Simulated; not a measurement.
## Band-structure calculation of YSF (part 1 of 2)

- system: YSF (Pmmn, 6 atoms in the cell)
- method: DFT, PBE, plane waves, PAW, no spin polarisation

The structure derives from a Materials Project entry. The geometry comes from this level: r2SCAN (a point of a series of strains). It belongs to a series of runs on one base structure; here: uniaxial_x strain +5.4%. Figures and captions count atoms from 1; the log counts them from 0 in places.

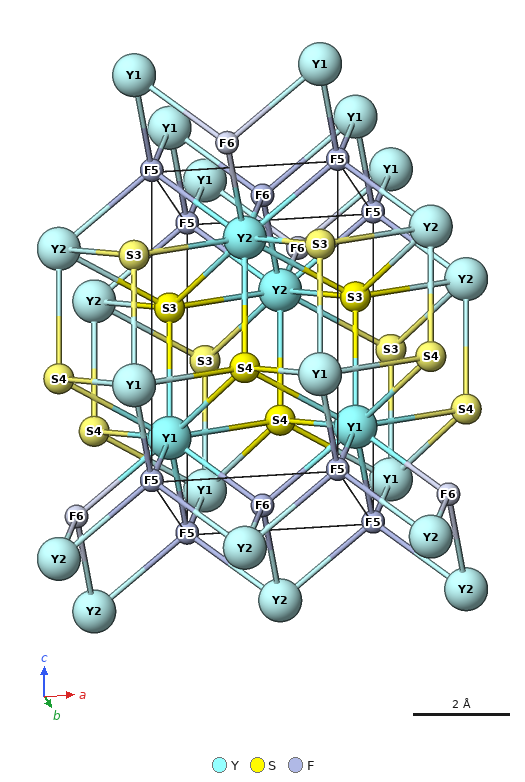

The structure as given in the input (ball-and-stick view of the cell of the calculation, seen at an oblique angle; neighbours outside the cell are drawn fainter; atoms are numbered from 1 in the order of the input). An atom can appear more than once, as a periodic image.

Results in brief

| quantity | value |
| --- | --- |
| outcome | converged |
| space group (tolerance 0.01 Å) | Pmmn (59) |
| electrons treated | 48 |
| free energy | −11130.5745 eV |
| Fermi energy | 9.701 eV |
| gap on the k-point mesh | 1.34 eV |
| pressure | −3.53 GPa |
| largest force (length of the vector) | 0.144 eV/Å |
| hardware | 4 threads of Arm Neoverse V2, 24 GiB of memory available, shared host |
| wall time | 3.9 s (CPU time 15 s) |
| peak memory | 0.49 GiB |

Input file
```yaml
crystal:
  lattice:
    - [3.9814665278, 0.0, 0.0]
    - [0.0, 3.7771241133, 0.0]
    - [0.0, 0.0, 6.8196709384]
  atoms:
    - { symbol: "Y", position: [0.0, 0.5, 0.2285558261] }
    - { symbol: "Y", position: [0.5, 0.0, 0.7714441739] }
    - { symbol: S, position: [0.0, 0.5, 0.6475817567] }
    - { symbol: S, position: [0.5, 0.0, 0.3524182433] }
    - { symbol: F, position: [0.0, 0.0, 0.0070800918] }
    - { symbol: F, position: [0.5, 0.5, -0.0070800918] }
kpoints:
  mp_grid: { grid: [8, 8, 4] }
  band_path:
    path:
      - [0.0, 0.0, 0.0]
      - [0.0, 0.5, 0.0]
      - [0.5, 0.5, 0.0]
      - [0.0, 0.0, 0.5]
      - [0.0, 0.5, 0.5]
      - [0.5, 0.5, 0.5]
    npoints: 1
hamiltonian:
  xc: pbe
scf:
  occupations: { method: fermi_dirac, width: 0.02 }
  n_extra_bands: 5
output:
  forces: true
  stress: true
  eigenvalues: true
  write_density: true
  write_potential: true
  elf: true
  volumetric_format: npy
```

Run as:
```bash
dft run input.yaml --threads 4 --pin off --max-ram 4608MiB --backend cpu --events-out ev --progress --plain --runs-dir out
```

The program's output
```
scf.n_extra_bands = 5 over 24 filled bands (N_el = 48.0): the run solves 29 bands
Engine: dft, aarch64-unknown-linux-gnu
Pseudopotentials: kind: paw
Pseudopotential: Y, paw, valence charge 11, recommended cutoff 420 eV (normal), Y.paw
Pseudopotential: S, paw, valence charge 6, recommended cutoff 420 eV (normal), S.paw
Pseudopotential: F, paw, valence charge 7, recommended cutoff 420 eV (normal), F.paw
Functional definition: PBE
  parameter kappa = 0.804
  parameter beta = 0.06672455060314922
  exchange = pbe_x(kappa = kappa, mu = beta*pi^2/3)
  correlation = pbe_c(beta = beta)
Crystal: 6 atoms, lattice volume = 102.558 Å³
Basis set: ecut = 420 eV, 2027 PW (Γ), exchange–correlation on 54×54×96 points (8 copies of the dense FFT grid, shifted against one another)
Bands: 29, of which v1, the nominal top of the filled ones, is band 24 counted from 1 (23 counted from 0)
Symmetry: 8 space group operations
Space group: Pmmn (ITA 59), of the structure as read, at distance tolerance 4.7e-5 Å
k-points: 75 of 256
Non-local potential: Y, projectors of the file, l = 0: 3, l = 1: 2, l = 2: 2, l = 3: 1
Non-local potential: S, projectors of the file, l = 0: 2, l = 1: 2, l = 2: 2
Non-local potential: F, projectors of the file, l = 0: 2, l = 1: 2, l = 2: 1
PAW form: soft (Blöchl's): semilocal exchange-correlation on the pseudo side does not see the compensation charge
PAW one-centre angular grid: Y, 590 points (default); XC on 64 Gauss nodes
PAW one-centre angular grid: S, 110 points (default); XC on 64 Gauss nodes
PAW one-centre angular grid: F, 110 points (default); XC on 64 Gauss nodes
Initial density: superposition of atomic densities (neutral atoms: chi_scale 0, normalization atom), corrected by the library's trained network
Initial wavefunctions: pseudopotential atomic-orbital guess
Functional: x = pbe(κ = 0.804, μ = 0.2195149727645171), c = pbe(β = 0.06672455060314922)
SCF iter   1: F=—  HF=-11130.573805 eV  |F-HF|=—  |Δ(HF+E_count)|=         —  Δρ=2.18e-3  dr2=3.60e-3  ethr=1.77e-3  ⟨swp⟩=6.0  Hψ=9485  notcnv=0
preconditioner: auto → Resta (q_TF=auto, 2.404 Å⁻¹)  ε∞=3.8  [insulator: Δε(μ)=1.325 eV  Ē_g=13.903 eV  σ=0.020 eV  W_gap=1.00  n_scr=20 (ndim 8)  ℏωp=23.2 eV  f_vac=0.000  D(μ)=0.00/eV (n_scr^D=0)  ε∞_Penn≈3.8]
SCF iter   2: F=—  HF=-11130.573606 eV  |F-HF|=—  |Δ(HF+E_count)|=   1.98e-4  Δρ=1.15e-3  dr2=7.40e-4  ethr=7.51e-6  ⟨swp⟩=2.0  Hψ=4278  notcnv=0  defer=61
SCF iter   3: F=—  HF=-11130.574375 eV  |F-HF|=—  |Δ(HF+E_count)|=   7.68e-4  Δρ=4.86e-4  dr2=1.40e-4  ethr=1.54e-6  ⟨swp⟩=2.5  Hψ=3562  notcnv=0  defer=61
SCF iter   4: F=—  HF=-11130.574395 eV  |F-HF|=—  |Δ(HF+E_count)|=   2.05e-5  Δρ=1.23e-4  dr2=1.23e-5  ethr=2.92e-7  ⟨swp⟩=2.0  Hψ=3599  notcnv=0  defer=61
SCF iter   5: F=—  HF=-11130.574474 eV  |F-HF|=—  |Δ(HF+E_count)|=   7.86e-5  Δρ=2.84e-5  dr2=8.88e-7  ethr=2.57e-8  ⟨swp⟩=2.1  Hψ=3080  notcnv=0  defer=61
SCF iter   6: F=-11130.574474 eV  HF=-11130.574474 eV  |F-HF|=8.80e-8  |Δ(HF+E_count)|=   6.74e-7  Δρ=9.45e-6  dr2=9.42e-8  ethr=2.08e-10  ⟨swp⟩=9.8  Hψ=15188  notcnv=0
SCF 1 converged in 6 iterations: F = -11130.574474 eV  dr2 = 9.42e-8
  greatest PAW one-centre occupation: 0.993 electrons in one spin orbital (limit 2), on the Y atom at site 1 (counted from 0), in its partial waves of l = 0
```

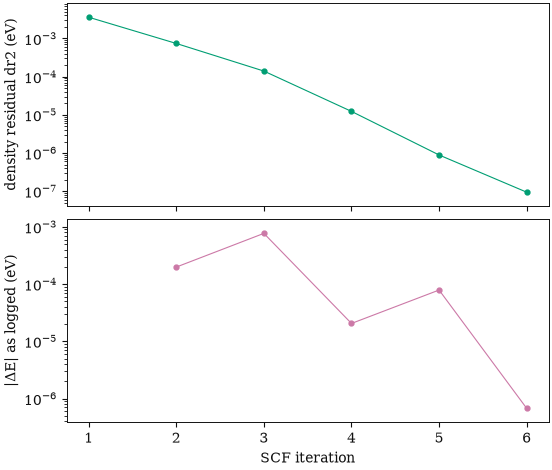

Convergence of the self-consistent field: density residual dr2 and size of the energy change against the SCF iteration. The residual falls at every step.

```
NSCF: frozen V_eff on 6 k-points
SCF converged after 6 iterations
Free energy (F): -11130.574474 eV
Harris-Foulkes:  -11130.574474 eV  (|F-HF|=8.80e-8)
Internal energy: -11130.574474 eV  (E = F + TS)
E sigma→0 (E₀):  -11130.574474 eV
Fermi energy:    9.701101 eV
--- Per-component energies (eV) ---
  E_band       = -230.982821
  E_kinetic    = 1235.213795
  E_local      = -2608.650336  (includes V_loc(G=0)·N_el)
  E_nonlocal   = 301.350219
  E_hartree    = 935.165521
  E_xc         = -703.705335
  E_vxc        = -781.802688  (∫ρ·V_xc dr)
  E_paw        = -7251.608659  (= ΣΔE_a)
  E_vpaw       = -247.426158  (= ΣTr[D̂ρ^β])
  E_aug_tail   = 0.004117  (compensation charges beyond the density's cutoff)
  E_ewald      = -3038.343796
  E_smearing   = -0.000000  (= −TS)
  E_closure    = 0.000000  (closes the sum)
  Σ components = -11130.574474   (vs F -11130.574474, Δ=0.00e0)
--- Forces (eV/Å), atoms counted from 1 ---
  atom   1  Y      0.00000000     0.00000000     0.14392799
  atom   2  Y      0.00000000     0.00000000    -0.14392799
  atom   3  S      0.00000000     0.00000000    -0.11900742
  atom   4  S      0.00000000     0.00000000     0.11900742
  atom   5  F      0.00000000     0.00000000     0.00128851
  atom   6  F      0.00000000     0.00000000    -0.00128851
  max |Σ_I F_I| component: 0.00e0 eV/Å
--- Stress (GPa, compression-positive) ---
       -6.550667       0.000000       0.000000
        0.000000      -2.254514       0.000000
        0.000000       0.000000      -1.793723
  P = ⅓ Tr σ = -3.5330 GPa (-35.330 kbar)
--- Band table (eV; the first three rows and the last of 75) ---
  k-point 0: bands = ["-33.3041", "-33.2916", "-15.4203", "-14.5066", "-13.2156", "-13.1960", "-13.1757", "-13.1740", "-13.1594", "-12.7640", "-2.9133", "-2.0899", "2.8603", "2.8951", "3.2301", "3.3855", "4.3452", "4.5958", "6.2184", "7.0597", "7.5485", "8.6219", "8.6992", "9.0245", "10.3662", "12.0244", "12.4314", "12.7164", "12.9139"]
  k-point 1: bands = ["-33.3033", "-33.2923", "-15.4185", "-14.5071", "-13.2123", "-13.2020", "-13.1933", "-13.1774", "-13.1622", "-12.7371", "-2.9634", "-2.0170", "2.8608", "2.8965", "3.1420", "3.3818", "4.3344", "4.5851", "6.3835", "7.0990", "7.5921", "8.2470", "8.6787", "9.0027", "10.5609", "11.7517", "12.4951", "12.8368", "12.8377"]
  k-point 2: bands = ["-33.3024", "-33.2933", "-15.4167", "-14.5075", "-13.2255", "-13.2082", "-13.1898", "-13.1815", "-13.1657", "-12.7129", "-3.0074", "-1.9496", "2.8610", "2.8976", "3.0554", "3.3776", "4.3235", "4.5745", "6.6140", "7.1396", "7.6375", "7.8386", "8.6567", "8.9787", "10.9346", "11.3036", "12.6373", "12.6813", "12.9830"]
  k-point 74: bands = ["-33.2777", "-33.2777", "-15.1725", "-15.1725", "-13.3094", "-13.3094", "-13.2455", "-13.2455", "-12.7929", "-12.7929", "-2.1084", "-2.1084", "2.5040", "2.5040", "3.5448", "3.5448", "4.6653", "4.6653", "5.6005", "5.6005", "7.5182", "7.5182", "7.7269", "7.7269", "13.3613", "13.3613", "13.9571", "13.9571", "14.2365"]
```

File bands.tsv
```
# k_distance	band_0	band_1	band_2	band_3	band_4	band_5	band_6	band_7	band_8	band_9	band_10	band_11	band_12	band_13	band_14	band_15	band_16	band_17	band_18	band_19	band_20	band_21	band_22	band_23	band_24	band_25	band_26	band_27	band_28
# fermi_ev = 9.701101
# lock_threshold_ev = 1e-6
# [0, 0, 0] at k_distance = 0.000000
# [0, 0.5, 0] at k_distance = 0.831742
# [0.5, 0.5, 0] at k_distance = 1.620796
# [0, 0, 0.5] at k_distance = 2.856359
# [0, 0.5, 0.5] at k_distance = 3.688101
# [0.5, 0.5, 0.5] at k_distance = 4.477155
# levels_relative_to = fermi_ev
# free_energy_ev = -11130.574474
# largest_residual_norms_ev = 8.895e-4 1.045e-3 1.925e-4 2.273e-4 1.173e-4 1.333e-4 1.187e-4 1.232e-4 2.053e-4 2.634e-4 4.453e-4 5.129e-4 5.423e-4 9.321e-4 2.564e-4 2.554e-4 2.191e-4 1.179e-3 6.872e-4 6.101e-4 5.692e-4 1.059e-3 4.887e-4 4.737e-4 9.599e-4 1.197e-3 1.006e-3 1.470e-3 1.546e-3
0.000000	-43.005213	-42.992662	-25.121375	-24.207707	-22.916711	-22.897140	-22.876800	-22.875104	-22.860502	-22.465056	-12.614360	-11.790977	-6.840755	-6.806039	-6.470953	-6.315595	-5.355936	-5.105305	-3.482710	-2.641401	-2.152628	-1.079160	-1.001889	-0.676596	0.665135	2.323279	2.730326	3.015283	3.212816
0.831742	-42.985128	-42.985128	-24.848597	-24.848597	-22.984527	-22.984527	-22.870559	-22.870559	-22.558394	-22.558394	-11.729723	-11.729723	-6.503049	-6.503049	-6.159179	-6.159179	-6.106702	-6.106702	-3.583493	-3.583493	-2.561959	-2.561959	-1.824425	-1.824425	2.696268	2.696268	3.440568	3.440568	3.757311
1.620796	-42.978759	-42.978759	-24.875046	-24.875046	-22.999644	-22.999644	-22.945849	-22.945849	-22.503736	-22.503736	-11.854404	-11.854404	-7.023972	-7.023972	-6.159166	-6.159166	-5.039122	-5.039122	-4.125130	-4.125130	-2.348215	-2.348215	-1.897013	-1.897013	3.600800	3.600800	3.885597	3.885597	4.723178
2.856359	-43.003508	-42.994370	-25.117832	-24.208638	-22.926614	-22.909256	-22.890935	-22.882628	-22.866754	-22.413979	-12.708541	-11.650683	-6.840062	-6.803461	-6.645687	-6.323529	-5.377603	-5.126611	-3.087089	-2.561513	-2.063620	-1.862470	-1.044424	-0.722386	1.233548	1.602510	2.936237	2.980198	3.281864
3.688101	-42.985126	-42.985126	-24.852393	-24.852393	-22.953079	-22.953079	-22.870544	-22.870544	-22.587115	-22.587115	-11.708871	-11.708871	-6.409044	-6.409044	-6.275835	-6.275835	-6.122187	-6.122187	-3.834218	-3.834218	-2.499516	-2.499516	-1.624103	-1.624103	3.003976	3.003976	3.243817	3.243817	4.058855
4.477155	-42.978757	-42.978757	-24.873589	-24.873589	-23.010513	-23.010513	-22.946635	-22.946635	-22.494018	-22.494018	-11.809521	-11.809521	-7.197056	-7.197056	-6.156324	-6.156324	-5.035843	-5.035843	-4.100635	-4.100635	-2.182912	-2.182912	-1.974238	-1.974238	3.660149	3.660149	4.255972	4.255972	4.535442
```
